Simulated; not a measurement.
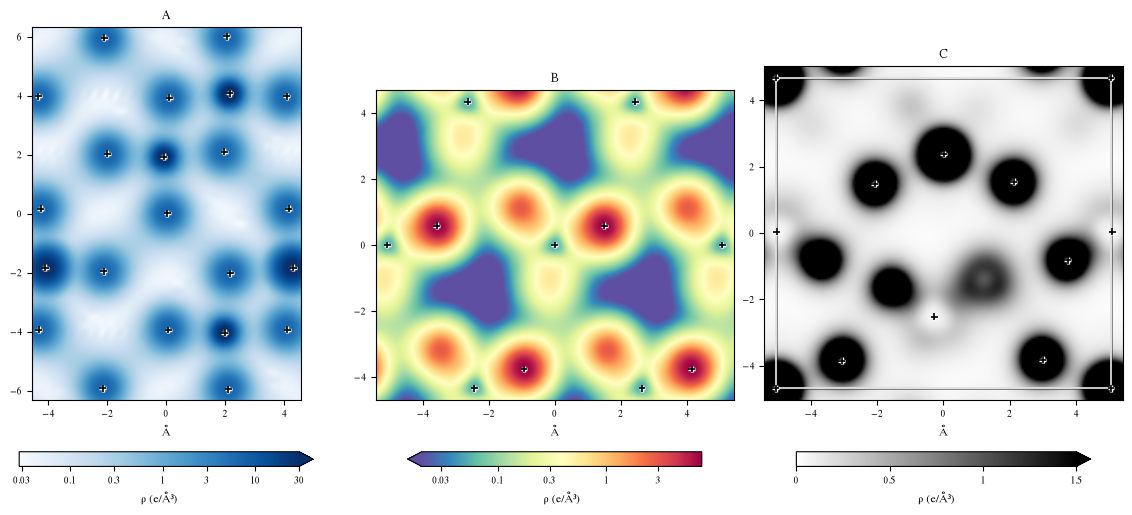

The valence electron density of 3 systems, each on a plane through atoms (crosses mark nuclei in the plane).

These are results of DFT PBEsol, scalar-relativistic, plane waves, PAW, not measurements.

System 1: HfGa15O24 (cell with a defect), the (11̄0) plane of the calculation cell. The program warned that a starting moment wasn't kept; spin-polarised, but the moments vanished.

```xyz
40
Lattice="4.7583 -1.5237 5.6478 6.1387 4.5710 0.0036 -1.3804 6.0946 5.6442" Properties=species:S:1:pos:R:3 pbc="T T T"
Hf    7.9989    7.6173    9.6043
Ga    3.2503    6.0302    3.8648
Ga    3.2164    0.0602    3.8652
Ga    3.2233    3.0532    3.8747
Ga    6.2758    3.0414    7.3955
Ga    1.5254    1.5380    1.7552
Ga    6.2704    6.0649    7.3858
Ga    6.2601    9.1619    7.3875
Ga    4.7572    4.6045    1.2295
Ga    3.3800    7.5865    6.8771
Ga    3.3692    1.5297    6.7868
Ga    3.3603    4.5615    6.7827
Ga    6.0785    1.5250    4.4911
Ga    4.8415    4.6102   10.1330
Ga    6.1543    4.5693    4.4802
Ga    6.2296    7.5807    4.5021
O    -0.8922    4.5698    4.2128
O     5.1507    6.1018    4.2140
O     3.7405    6.0739    9.8495
O     5.1294    3.0631    4.1718
O     4.3629    3.0484    7.0942
O     5.7568    6.1171    1.4544
O     4.3680    6.0666    7.0988
O     4.3570    9.1444    7.0091
O     3.4034    4.5667    2.4861
O     3.4052    1.5303    2.4898
O     8.1751    6.0788    8.1081
O     2.0268    4.5835    8.1018
O     6.0405    7.6192    8.8103
O     6.1342    4.5882    8.8022
O     7.4853    4.5578    3.1595
O     1.3592    3.0455    3.1436
O     6.6505    7.6120    6.2863
O     6.6510    4.5572    6.2489
O     0.5168    6.1114    6.2609
O     6.6641    1.5267    6.2375
O     2.8272    4.5550    5.0303
O     2.8403    1.5461    5.0316
O     2.8589    7.5302    5.0938
O     8.9891    3.1292    5.0970
```

System 2: SiO2, the (111) plane of the calculation cell. Space group I-42d; a structure from a database of computed crystals, not necessarily the ambient phase.

```cif
data_structure
_symmetry_space_group_name_H-M 'P 1'
_symmetry_Int_Tables_number 1
_cell_length_a 7.0453
_cell_length_b 7.0453
_cell_length_c 7.3354
_cell_angle_alpha 90.000
_cell_angle_beta 90.000
_cell_angle_gamma 90.000
_cell_volume 364.10
loop_
_atom_site_label
_atom_site_type_symbol
_atom_site_fract_x
_atom_site_fract_y
_atom_site_fract_z
_atom_site_occupancy
Si1 Si 0.50000 0.00000 0.50000 1
Si2 Si 0.50000 0.50000 0.00000 1
Si3 Si 0.00000 0.50000 0.50000 1
Si4 Si 0.00000 0.00000 0.00000 1
Si5 Si 0.25000 0.25000 0.25000 1
Si6 Si 0.25000 0.75000 0.75000 1
Si7 Si 0.75000 0.75000 0.25000 1
Si8 Si 0.75000 0.25000 0.75000 1
O1 O 0.17321 0.42321 0.37500 1
O2 O 0.17321 0.92321 0.87500 1
O3 O 0.67321 0.92321 0.37500 1
O4 O 0.67321 0.42321 0.87500 1
O5 O 0.42321 0.32679 0.12500 1
O6 O 0.42321 0.82679 0.62500 1
O7 O 0.92321 0.82679 0.12500 1
O8 O 0.92321 0.32679 0.62500 1
O9 O 0.07679 0.17321 0.12500 1
O10 O 0.07679 0.67321 0.62500 1
O11 O 0.57679 0.67321 0.12500 1
O12 O 0.57679 0.17321 0.62500 1
O13 O 0.32679 0.07679 0.37500 1
O14 O 0.32679 0.57679 0.87500 1
O15 O 0.82679 0.57679 0.37500 1
O16 O 0.82679 0.07679 0.87500 1
```

System 3: Zr6Si6SO23 (cell with a defect), the (110) plane of the calculation cell. 

```cif
data_structure
_symmetry_space_group_name_H-M 'P 1'
_symmetry_Int_Tables_number 1
_cell_length_a 6.6162
_cell_length_b 6.6162
_cell_length_c 10.1126
_cell_angle_alpha 109.094
_cell_angle_beta 109.094
_cell_angle_gamma 90.000
_cell_volume 392.45
loop_
_atom_site_label
_atom_site_type_symbol
_atom_site_fract_x
_atom_site_fract_y
_atom_site_fract_z
_atom_site_occupancy
Zr1 Zr 0.33368 0.32811 0.66736 1
Zr2 Zr 0.66322 0.67122 0.32644 1
Zr3 Zr 0.00537 0.00113 0.01074 1
Zr4 Zr 0.24965 0.75071 0.49930 1
Zr5 Zr 0.58413 0.08791 0.16826 1
Zr6 Zr 0.92243 0.39060 0.84486 1
Si1 Si 0.82198 0.86626 0.64395 1
Si2 Si 0.16855 0.16900 0.33710 1
Si3 Si 0.50000 0.49685 0.00000 1
Si4 Si 0.75051 0.25114 0.50101 1
Si5 Si 0.08503 0.58122 0.17007 1
Si6 Si 0.41808 0.91533 0.83616 1
S1 S 0.88630 0.68773 0.77260 1
O1 O 0.22668 0.04039 0.45336 1
O2 O 0.56190 0.37864 0.12381 1
O3 O 0.62129 0.28528 0.61760 1
O4 O 0.95887 0.63718 0.28715 1
O5 O 0.29562 0.98269 0.95833 1
O6 O 0.99631 0.28528 0.61760 1
O7 O 0.32828 0.63718 0.28715 1
O8 O 0.66271 0.98269 0.95833 1
O9 O 0.22878 0.41330 0.45756 1
O10 O 0.55847 0.74381 0.11695 1
O11 O 0.89549 0.07772 0.79097 1
O12 O 0.95351 0.80656 0.53191 1
O13 O 0.29339 0.10917 0.21710 1
O14 O 0.62497 0.43021 0.88130 1
O15 O 0.69433 0.38908 0.38866 1
O16 O 0.02590 0.70560 0.05180 1
O17 O 0.35683 0.03633 0.71366 1
O18 O 0.68535 0.01100 0.37070 1
O19 O 0.02669 0.33459 0.05339 1
O20 O 0.35727 0.67018 0.71454 1
O21 O 0.92371 0.10917 0.21710 1
O22 O 0.25633 0.43021 0.88130 1
O23 O 0.57840 0.80656 0.53191 1
```

Which map belongs to which system?

Answer. Panel A is system 1, HfGa15O24: the plane holds Hf, Ga and O. Hf–O (2.01 Å): the density is about 0.96 e/Å³ at the midpoint. Panel B is system 2, SiO2: the plane holds Si and O. Si–O (1.62 Å): the density is about 1.2 e/Å³ at the midpoint. Panel C is system 3, Zr6Si6SO23: the plane holds Zr, Si and O. Si–O (1.61 Å): ρ is about 1.3 e/Å³ halfway.

Wall time of the runs: PBEsol single point (24 atoms), 0.95 s; PBEsol relaxation (2 runs, 36 to 40 atoms), 42 s to 2 min each. They ran on 8 threads of Arm Neoverse V1 or Arm Neoverse V2. Launch command: `dft run input.yaml --threads 8 --pin off --max-ram 16384MiB --backend cpu --events-out ev --progress --plain --runs-dir out`. The times give a sense of scale, and aren't a controlled comparison. The hosts were shared, and the program was a development build.
